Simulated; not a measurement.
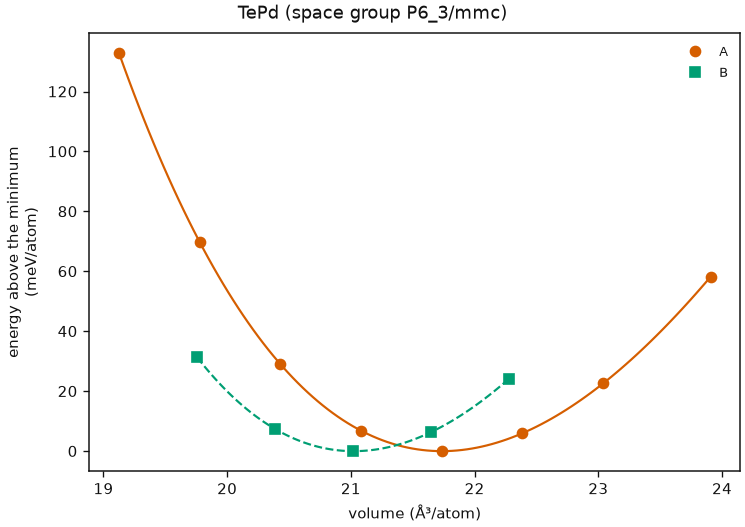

Plotted: energy above the minimum against volume, with one curve for each functional, for TePd (space group P6_3/mmc). The labels are replaced by letters. In alphabetical order the cases are: PBEsol; r2SCAN.

Method: third-order Birch-Murnaghan fit to density functional energies at scaled volumes of the given relaxed cell, shape and atoms relaxed at each volume (as far as symmetry leaves them free); energies count from the fitted minimum; plane waves with PAW datasets, Γ-centred k mesh. All runs: no spin polarisation.

k mesh 12×12×8; occupations Gaussian; smearing width 0.1 eV.

Which letter stands for which functional?

Answer. A: r2SCAN; B: PBEsol.

Timing: 13 of the runs behind this needed 34 s to 4.2 min of wall time each (median 93 s), on one thread of various Arm Neoverse and Intel Xeon processors. Shared hosts; development build.
